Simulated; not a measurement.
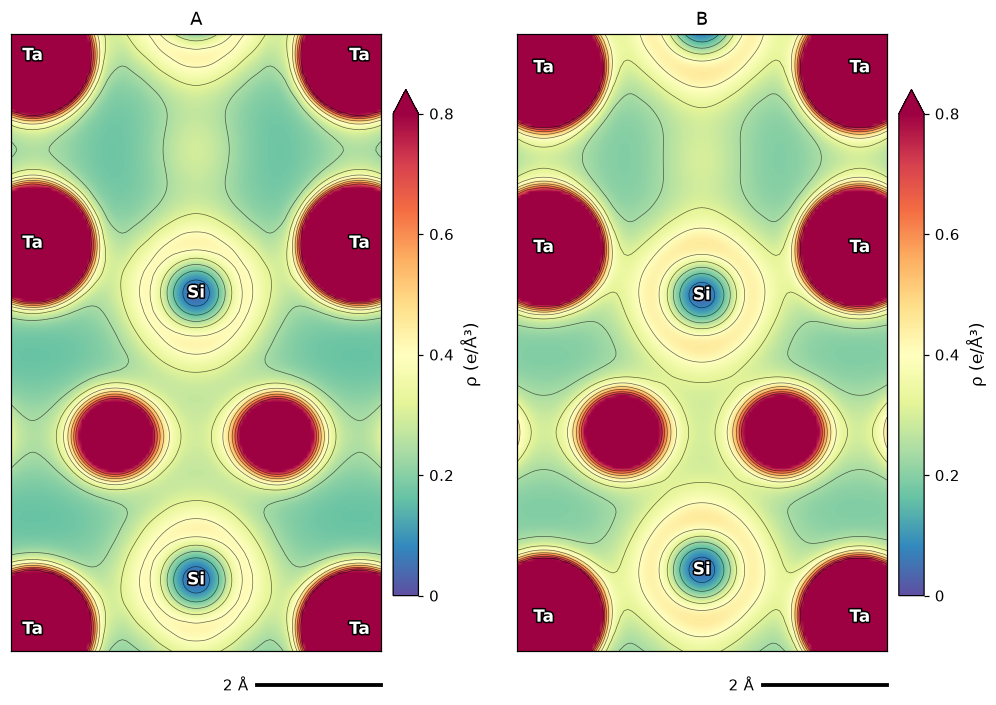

Ta2Si. The valence pseudo-density of two cells that differ in size and shape, on the (110) plane of each (indices in the axes of the calculation cell), at one length scale and on one colour scale; one has 16.5 and the other 18.0 Å³ an atom.

All numbers below come from an electronic-structure code, DFT r2SCAN, scalar-relativistic, plane waves, PAW.

The larger cell:

```yaml
crystal:
  lattice:
    - [-3.26916, 3.26916, 2.52470]
    - [3.26916, -3.26916, 2.52470]
    - [3.26916, 3.26916, -2.52470]
  atoms:
    - { symbol: Ta, position: [0.66358, 0.83642, 0.50000] }
    - { symbol: Ta, position: [0.83642, 0.33642, 0.17283] }
    - { symbol: Ta, position: [0.33642, 0.16358, 0.50000] }
    - { symbol: Ta, position: [0.16358, 0.66358, 0.82717] }
    - { symbol: Si, position: [0.25000, 0.25000, 0.00000] }
    - { symbol: Si, position: [0.75000, 0.75000, 0.00000] }
```

The smaller cell: a = 5.096 Å, b = 5.096 Å, c = 5.096 Å, α = 104.21°, β = 104.21°, γ = 120.61°.

Question: Which panel shows the smaller cell, and what does the compression change?

Answer: Panel B is the smaller cell, by 8 % in volume. From the larger cell to the smaller, the shortest Ta–Si contact goes from 2.75 to 2.66 Å, and the density at its midpoint from 0.3 to 0.34 e/Å³; the pressure goes from −21 to −6 GPa.

Of two timed runs behind this (r2SCAN single point; inputs of 6 atoms), the shorter took 1.7 min of wall time and the longer 1.8 min, on one thread of Arm Neoverse V1. Launch command: `dft run input.yaml --threads 1 --pin off --max-ram 2560MiB --backend cpu --events-out ev --progress --plain --runs-dir out`. The hosts were shared with other jobs. The program was a development build.
